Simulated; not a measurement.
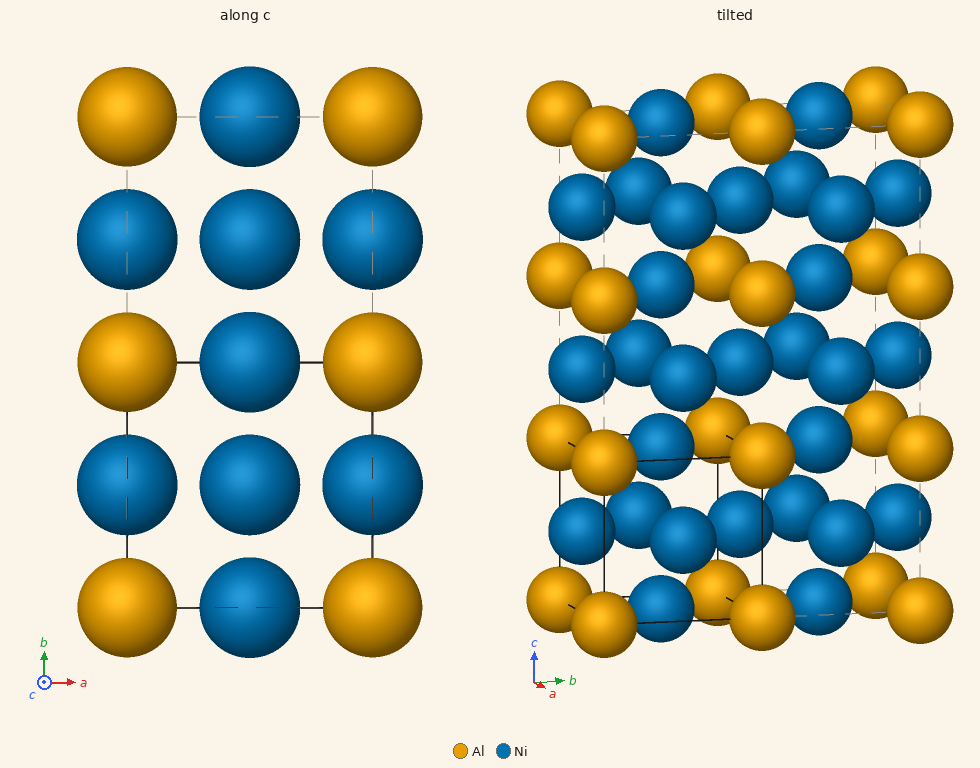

Crystal structure, spheres-only style, seen along the c axis and slightly off an axis. A block of 1×2×3 cells is shown, with one conventional unit cell in solid outline.

AlNi3, space group Pm-3m (No. 221), a = 3.52 Å, b = 3.52 Å, c = 3.52 Å, α = 90.00°, β = 90.00°, γ = 90.00°.

Electronic-structure method: DFT PBEsol, scalar-relativistic, plane waves, PAW. Parameters: a basis cut at 420 eV, a 14×14×14 sampling of the Brillouin zone, Gaussian smearing of 0.1 eV, collinear spins. The state is ferromagnetic, in a cell of 4 atoms.

**Metal or not?**

No gap: in this calculation bands cross the Fermi level.

**Would the cell expand or shrink if it could?**

The computed pressure is 0.0 GPa, close to zero.

It goes back to a structure listed in the Materials Project. Earlier steps of the study may have refined or changed the cell and positions. The program was used for an electronic-structure calculation on it.

Run time: a run of the PBEsol single point behind this (4 atoms in its input) took 15 s (wall time) on one thread of Intel Xeon 6975P-C (Granite Rapids), with a peak memory of 0.6 GiB. The host was shared, so the time is rough. The program was a development build.
